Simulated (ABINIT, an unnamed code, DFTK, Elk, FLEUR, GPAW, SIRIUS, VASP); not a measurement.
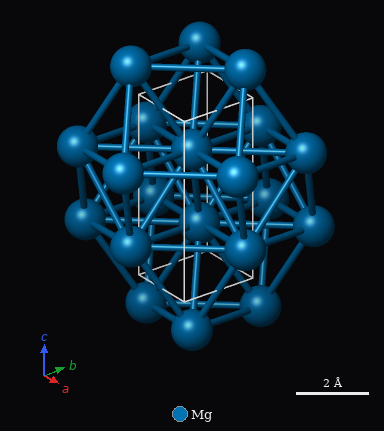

Mg, hexagonal close-packed (Mg type), space group P6₃/mmc (No. 194), a = 3.209 Å, b = 3.209 Å, c = 5.210 Å, α = 90.00°, β = 90.00°, γ = 120.00° (23.24 Å³/atom). The crystal in a ball-and-stick representation, seen slightly off an axis. The frame is the conventional unit cell; atoms at its boundary are shown with their periodic copies. Periodic images bonded to atoms of the box are shown as well. The cell is a measured structure from the Crystallography Open Database.

The cell was scaled uniformly, at fixed shape and fractional positions, in eight programs or potential sets. Alike in all runs: functional PBE; k mesh 10 × 10 × 5 on the run's cell of 2 atoms; occupations fermi-dirac, width 0.05 eV; no spin polarisation; no spin-orbit coupling.

Energies from SIRIUS (PseudoDojo 0.4.1 standard):

| volume (Å³/atom) | E − E(lowest point) (meV/atom) |
| --- | --- |
| 21.843 | 7.18 |
| 22.308 | 2.43 |
| 22.772 | 0.11 |
| 23.237 | 0.00 |
| 23.702 | 1.89 |
| 24.167 | 5.55 |
| 24.631 | 10.83 |

Question: What equilibrium volume and bulk modulus do these points give?

Answer: V0 = 23.03 Å³/atom, B0 = 35.5 GPa and B0′ = 4.2. V0 lies 0.9 % below the volume of the cell as given.

The same fit in all programs:

| program | V0 (Å³/atom) | B0 (GPa) | B0′ |
| --- | --- | --- | --- |
| SIRIUS (PseudoDojo 0.4.1 standard) | 23.03 | 35.5 | 4.2 |
| Elk (all-electron) | 22.98 | 35.5 | 4.1 |
| ABINIT (JTH PAW PBE v2.0) | 22.98 | 35.2 | 5.5 |
| VASP (PBE potentials, release 64 Mg) | 22.91 | 36.0 | 4.1 |
| GPAW (PAW data 1.2.1) | ? | ? | ? |
| DFTK (PseudoDojo 0.4.1 standard) | 23.02 | 35.4 | 4.1 |
| unnamed-code LAPW (all-electron) | 22.98 | 35.5 | 4.0 |
| FLEUR (all-electron) | 22.98 | 35.5 | 4.1 |

Question: Estimate the row of GPAW (PAW data 1.2.1).

Answer: V0 = 22.94 Å³/atom, B0 = 35.6 GPa and B0′ = 4.0. The other rows span 22.91 to 23.03 Å³/atom and 35.2 to 36.0 GPa.

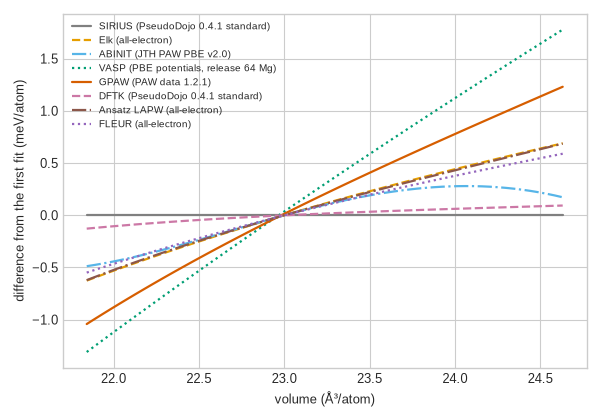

Each fitted curve, counted from its own minimum, less that of SIRIUS (PseudoDojo 0.4.1 standard). With one functional throughout, the spread comes from potentials, basis sets and numerical settings; B0′ is uncertain by a few tenths over so narrow a range. That of ABINIT (JTH PAW PBE v2.0) lies further off, for reasons not traced.

Caveat: the cell was scaled at fixed shape and fractional positions, which overstates the stiffness of a crystal with free parameters, most of all of layers and chains.

Wall times with 2 atoms in the input: PBE equation of state in the unnamed code, 15 s on one thread. The hosts were shared, so the times are rough. The unnamed code was a development build.
